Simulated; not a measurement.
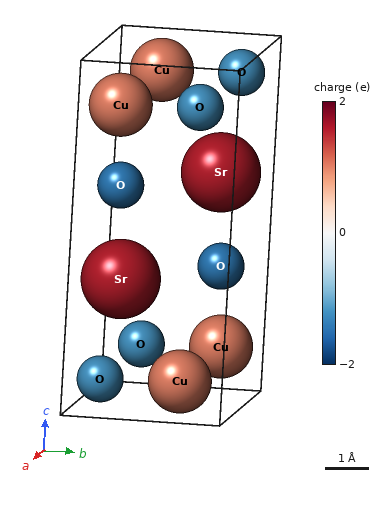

The crystal in a spheres-only representation, seen slightly off an axis. One cell (the run's own, in a reduced setting) is framed, with atoms on its boundary repeated. The atoms of this SrCuO2 cell are coloured by their Bader charge.

The calculation used DFT, PAW plane waves, r2SCAN, with a basis cut at 500 eV, k-points about 0.36 Å⁻¹ apart, Fermi-Dirac smearing of 0.1 eV, collinear spins.

Question: Give the charges by element.

Answer: Most positive: Sr; most negative: O. Charges: about Sr +1.5 e; Cu +1.0 e; O -1.4 to -1.2 e.

Shown is an entry, possibly a prediction, of the Crystallography Open Database, scaled to 97.7 % of the listed volume, as it stood before any relaxation. An electronic-structure calculation with the program was run on it.

At this level of theory the cell isn't at rest (force components up to 2.8 eV/Å), so its distances can differ from those at equilibrium, the more so the softer the solid.

The run behind this (8 atoms in its input) took 2.4 min (wall time) on one thread (processor not recorded). The program was a development build.
